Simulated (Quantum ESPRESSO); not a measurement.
# ZrO2 (P-1) in Quantum ESPRESSO: reference runs

Aim: a first look at ZrO2 with PBE, on the cell as given and on a disturbed one.

Everything below comes from runs of Quantum ESPRESSO 7.5. Logs are shortened: lines on timing, memory, paths and dates and some standing lists are left out, and cuts for length are marked.

### 1 Starting point

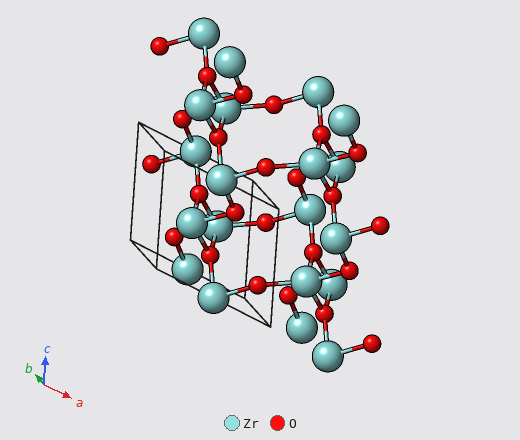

The structure, seen slightly off an axis (zirconium light teal, oxygen red).

The cell comes from a database or a generator and needn't be the stable form of this composition.

### 2 Single point, PBE

Contents of pw.in:

```
&CONTROL
  calculation = 'scf'
  prefix = 'pwscf'
  outdir = './tmp'
  pseudo_dir = './pseudo'
  tprnfor = .true.
  tstress = .true.
  disk_io = 'nowf'
/
&SYSTEM
  ibrav = 0
  nat = 9
  ntyp = 2
  ecutwfc = 55
  ecutrho = 440
  nbnd = 48
  occupations = 'smearing'
  smearing = 'fd'
  degauss = 0.00367493
/
&ELECTRONS
  conv_thr = 1.8d-09
  electron_maxstep = 120
  mixing_beta = 0.5
/
ATOMIC_SPECIES
Zr    91.2240 Zr_pbe_v1.uspp.F.UPF
O     15.9990 O.pbe-n-kjpaw_psl.0.1.UPF
CELL_PARAMETERS angstrom
   5.4206002078    0.0000000000    0.0000000000
  -1.9380668938    5.0684057274    0.0000000000
  -1.7099167322   -2.4858155556    4.8865885436
ATOMIC_POSITIONS crystal
Zr     0.5000000000    0.0000000000    0.0000000000
Zr     0.6825390900    0.8171148100    0.4996640800
Zr     0.3174609100    0.1828851900    0.5003359200
O      0.3264416600    0.8266123100    0.2304471500
O      0.8739744400    0.0316541100    0.2855448000
O      0.4645998700    0.6253270700    0.7121068200
O      0.1260255600    0.9683458900    0.7144552000
O      0.5354001300    0.3746729300    0.2878931800
O      0.6735583400    0.1733876900    0.7695528500
K_POINTS automatic
6 6 6 0 0 0
```

Potentials or basis: SSSP 1.3 efficiency PBE.

Command:

```sh
> OMP_NUM_THREADS=1 mpirun -n 2 pw.x -nk 2 -in pw.in > pw.out
```

pw.out:

```text
This program is part of the open-source Quantum ESPRESSO suite
     for quantum simulation of materials; please cite
         "P. Giannozzi et al., J. Phys.:Condens. Matter 21 395502 (2009);
         "P. Giannozzi et al., J. Phys.:Condens. Matter 29 465901 (2017);
         "P. Giannozzi et al., J. Chem. Phys. 152 154105 (2020);
     in publications or presentations arising from this work. More details at

     file O.pbe-n-kjpaw_psl.0.1.UPF: wavefunction(s)  2P renormalized
     Message from routine setup:
     using ibrav=0 with symmetry is DISCOURAGED, use correct ibrav instead

     K-points division:     npool     =       2
     Subspace diagonalization in iterative solution of the eigenvalue problem:
     a serial algorithm will be used

     G-vector sticks info
     --------------------
     sticks:   dense  smooth     PW     G-vecs:    dense   smooth      PW
     Sum        3437    1723    541               141255    49957    8737

     Using Slab Decomposition

     bravais-lattice index     =            0
     lattice parameter (alat)  =      10.2434  a.u.
     unit-cell volume          =     905.9852 (a.u.)^3
     number of atoms/cell      =            9
     number of atomic types    =            2
     number of electrons       =        72.00
     number of Kohn-Sham states=           48
     kinetic-energy cutoff     =      55.0000  Ry
     charge density cutoff     =     440.0000  Ry
     scf convergence threshold =      1.8E-09
     mixing beta               =       0.5000
     number of iterations used =            8  plain     mixing
     Exchange-correlation= SLA  PW   PBX  PBC
                           (   1   4   3   4   0   0   0)

     celldm(1)=  10.243450  celldm(2)=   0.000000  celldm(3)=   0.000000
     celldm(4)=   0.000000  celldm(5)=   0.000000  celldm(6)=   0.000000

     crystal axes: (cart. coord. in units of alat)
               a(1) = (   1.000000   0.000000   0.000000 )
               a(2) = (  -0.357537   0.935027   0.000000 )
               a(3) = (  -0.315448  -0.458587   0.901485 )

     reciprocal axes: (cart. coord. in units 2 pi/alat)
               b(1) = (  1.000000  0.382382  0.544439 )
               b(2) = ( -0.000000  1.069488  0.544050 )
               b(3) = (  0.000000 -0.000000  1.109281 )

     PseudoPot. # 1 for Zr read from file:
     Zr_pbe_v1.uspp.F.UPF
     Pseudo is Ultrasoft + core correction, Zval = 12.0
     Generated by new atomic code, or converted to UPF format
     Using radial grid of  887 points,  6 beta functions with:
                l(1) =   0
                l(2) =   0
                l(3) =   1
                l(4) =   1
                l(5) =   2
                l(6) =   2
     Q(r) pseudized with  6 coefficients,  rinner =    1.200   1.200   1.200
                                                       1.200   1.200

     PseudoPot. # 2 for O  read from file:
     O.pbe-n-kjpaw_psl.0.1.UPF
     Pseudo is Projector augmented-wave + core cor, Zval =  6.0
     Generated using "atomic" code by A. Dal Corso  v.5.0.99 svn rev. 10869
     Shape of augmentation charge: BESSEL
     Using radial grid of 1095 points,  4 beta functions with:
                l(1) =   0
                l(2) =   0
                l(3) =   1
                l(4) =   1
     Q(r) pseudized with 0 coefficients

     atomic species   valence    mass     pseudopotential
     Zr               12.00    91.22400     Zr( 1.00)
     O                 6.00    15.99900     O ( 1.00)

      2 Sym. Ops., with inversion, found

   Cartesian axes

     site n.     atom                  positions (alat units)
         1        Zr     tau(   1) = (   0.5000000   0.0000000   0.0000000  )
         2        Zr     tau(   2) = (   0.2327721   0.5348848   0.4504396  )
         3        Zr     tau(   3) = (   0.0942427  -0.0584449   0.4510452  )
         4        O      tau(   4) = (  -0.0417972   0.6672245   0.2077446  )
         5        O      tau(   5) = (   0.7725824  -0.1013496   0.2574143  )
         6        O      tau(   6) = (   0.0163895   0.2581347   0.6419535  )
         7        O      tau(   7) = (  -0.4455676   0.5777895   0.6440705  )
         8        O      tau(   8) = (   0.3106253   0.2183052   0.2595313  )
         9        O      tau(   9) = (   0.3688120  -0.1907846   0.6937402  )

     number of k points=   112  Fermi-Dirac smearing, width (Ry)=  0.0037

     Number of k-points >= 100: set verbosity='high' to print them.

     Dense  grid:   141255 G-vectors     FFT dimensions: (  72,  72,  75)

     Smooth grid:    49957 G-vectors     FFT dimensions: (  50,  50,  54)

     Check: negative core charge=   -0.000001

     Initial potential from superposition of free atoms

     starting charge      71.9935, renormalised to      72.0000

     negative rho (up, down):  1.826E-01 0.000E+00
     Starting wfcs are   63 randomized atomic wfcs
     Checking if some PAW data can be deallocated...

     Self-consistent Calculation

     iteration #  1     ecut=    55.00 Ry     beta= 0.50
     Davidson diagonalization with overlap
     ethr =  1.00E-02,  avg # of iterations =  2.0

     negative rho (up, down):  1.888E-01 0.000E+00

     total energy              =    -547.44450546 Ry
     estimated scf accuracy    <       3.52105814 Ry

     iteration #  2     ecut=    55.00 Ry     beta= 0.50
     Davidson diagonalization with overlap
     ethr =  4.89E-03,  avg # of iterations =  3.2

     negative rho (up, down):  1.907E-01 0.000E+00

     total energy              =    -548.45037172 Ry
     estimated scf accuracy    <       1.88712913 Ry

     iteration #  3     ecut=    55.00 Ry     beta= 0.50
     Davidson diagonalization with overlap
     ethr =  2.62E-03,  avg # of iterations =  2.0

     negative rho (up, down):  1.934E-01 0.000E+00

     total energy              =    -548.80264385 Ry
     estimated scf accuracy    <       0.03514525 Ry

     iteration #  4     ecut=    55.00 Ry     beta= 0.50
     Davidson diagonalization with overlap
     ethr =  4.88E-05,  avg # of iterations =  5.5

     negative rho (up, down):  1.954E-01 0.000E+00

     total energy              =    -548.81314526 Ry
     estimated scf accuracy    <       0.01616996 Ry

     iteration #  5     ecut=    55.00 Ry     beta= 0.50
     Davidson diagonalization with overlap
     ethr =  2.25E-05,  avg # of iterations =  3.2

     negative rho (up, down):  1.958E-01 0.000E+00

     total energy              =    -548.81560565 Ry
     estimated scf accuracy    <       0.00068847 Ry

     iteration #  6     ecut=    55.00 Ry     beta= 0.50
     Davidson diagonalization with overlap
     ethr =  9.56E-07,  avg # of iterations =  7.4

     negative rho (up, down):  1.958E-01 0.000E+00

     total energy              =    -548.81575613 Ry
     estimated scf accuracy    <       0.00017901 Ry

     iteration #  7     ecut=    55.00 Ry     beta= 0.50
     Davidson diagonalization with overlap
     ethr =  2.49E-07,  avg # of iterations =  2.0

     negative rho (up, down):  1.959E-01 0.000E+00

     total energy              =    -548.81578157 Ry
     estimated scf accuracy    <       0.00002685 Ry

     iteration #  8     ecut=    55.00 Ry     beta= 0.50
     Davidson diagonalization with overlap
     ethr =  3.73E-08,  avg # of iterations =  3.1

     negative rho (up, down):  1.959E-01 0.000E+00

     total energy              =    -548.81578785 Ry
     estimated scf accuracy    <       0.00001691 Ry

     iteration #  9     ecut=    55.00 Ry     beta= 0.50
     Davidson diagonalization with overlap
     ethr =  2.35E-08,  avg # of iterations =  2.0

     negative rho (up, down):  1.959E-01 0.000E+00

     total energy              =    -548.81579046 Ry
     estimated scf accuracy    <       0.00000043 Ry

     iteration # 10     ecut=    55.00 Ry     beta= 0.50
     Davidson diagonalization with overlap
     ethr =  5.92E-10,  avg # of iterations =  4.0

     negative rho (up, down):  1.959E-01 0.000E+00

     total energy              =    -548.81579075 Ry
     estimated scf accuracy    <       0.00000032 Ry

     iteration # 11     ecut=    55.00 Ry     beta= 0.50
     Davidson diagonalization with overlap
     ethr =  4.51E-10,  avg # of iterations =  1.0

     negative rho (up, down):  1.959E-01 0.000E+00

     total energy              =    -548.81579071 Ry
     estimated scf accuracy    <       0.00000016 Ry

     iteration # 12     ecut=    55.00 Ry     beta= 0.50
     Davidson diagonalization with overlap
     ethr =  2.24E-10,  avg # of iterations =  2.0

     negative rho (up, down):  1.959E-01 0.000E+00

     total energy              =    -548.81579072 Ry
     estimated scf accuracy    <       0.00000001 Ry

     iteration # 13     ecut=    55.00 Ry     beta= 0.50
     Davidson diagonalization with overlap
     ethr =  1.66E-11,  avg # of iterations =  3.0

     negative rho (up, down):  1.959E-01 0.000E+00

     End of self-consistent calculation

     Number of k-points >= 100: set verbosity='high' to print the bands.

     the Fermi energy is     8.6141 ev

!    total energy              =    -548.81579073 Ry
     estimated scf accuracy    <          1.3E-09 Ry
     smearing contrib. (-TS)   =       0.00000000 Ry
     internal energy E=F+TS    =    -548.81579073 Ry

     The total energy is F=E-TS. E is the sum of the following terms:
     one-electron contribution =    -214.87171302 Ry
     hartree contribution      =     140.84924708 Ry
     xc contribution           =     -98.36121755 Ry
     ewald contribution        =    -319.35224353 Ry
     one-center paw contrib.   =     -57.07986370 Ry

     convergence has been achieved in  13 iterations

     negative rho (up, down):  1.959E-01 0.000E+00

     Forces acting on atoms (cartesian axes, Ry/au):

     atom    1 type  1   force =     0.00000000    0.00000000    0.00000000
     atom    2 type  1   force =    -0.00112332    0.00037804    0.00002320
     atom    3 type  1   force =     0.00112332   -0.00037804   -0.00002320
     atom    4 type  2   force =    -0.00240527   -0.00342474   -0.00338206
     atom    5 type  2   force =     0.00141824    0.00139109   -0.00088336
     atom    6 type  2   force =    -0.00031286   -0.00182025    0.00112709
     atom    7 type  2   force =    -0.00141824   -0.00139109    0.00088336
     atom    8 type  2   force =     0.00031286    0.00182025   -0.00112709
     atom    9 type  2   force =     0.00240527    0.00342474    0.00338206

     Total force =     0.008918     Total SCF correction =     0.000035

     Computing stress (Cartesian axis) and pressure

     negative rho (up, down):  1.959E-01 0.000E+00
          total   stress  (Ry/bohr**3)                   (kbar)     P=       19.53
   0.00013257   0.00000454   0.00000359           19.50        0.67        0.53
   0.00000454   0.00013264   0.00000283            0.67       19.51        0.42
   0.00000359   0.00000283   0.00013316            0.53        0.42       19.59

=------------------------------------------------------------------------------=
   JOB DONE.
=------------------------------------------------------------------------------=
```

It took 3.5 min on 2 MPI ranks of AMD EPYC 9R45 (Zen 5), shared host; peak memory 1.2 GiB.

What came out:

```
Free energy            : -7467.0192 eV
Pressure               : 2.0 GPa
Largest force          : 0.138 eV/Å
Band gap on the k mesh : 4.07 eV, indirect (least direct gap 4.45 eV)
```

Forces on the atoms (eV/Å):
```
Zr   0.000  0.000  0.000
Zr  -0.029  0.010  0.001
Zr   0.029 -0.010 -0.001
O   -0.062 -0.088 -0.087
O    0.036  0.036 -0.023
O   -0.008 -0.047  0.029
O   -0.036 -0.036  0.023
O    0.008  0.047 -0.029
O    0.062  0.088  0.087
```

Stress tensor (GPa, compression positive):
```
1.95 0.07 0.05
0.07 1.95 0.04
0.05 0.04 1.96
```

A k mesh can miss the band edges.

(Part 1 of 2 ends here.)
